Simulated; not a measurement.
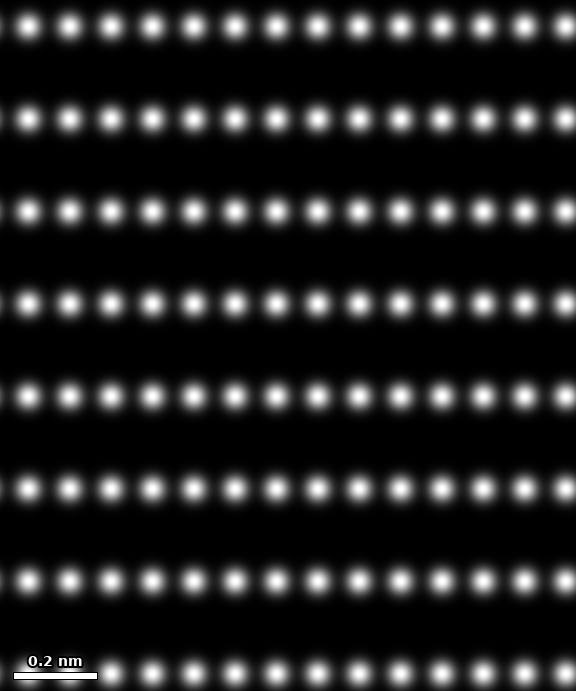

Z-contrast image of Mg (Fm-3m, No. 225) along [210]. The image is simulated as a sum over atoms of Z^1.6, blurred by a 0.50 Å probe (no channelling). Model: coordinates from a relaxation with DFT r2SCAN, scalar-relativistic, plane waves, PAW.

Question: What can be read from this image?

Answer: The columns repeat on a rectangular net of 1.01 × 2.25 Å (plane group p2mm). All columns are alike (Mg). The shortest distance between visible columns is 1.01 Å in projection. Along the beam the structure repeats every 10.05 Å (by the cell; the image doesn't show it).

Time and hardware: the r2SCAN cell relaxation behind this took 12 s of wall time on one thread (processor not recorded). The program was a development build.
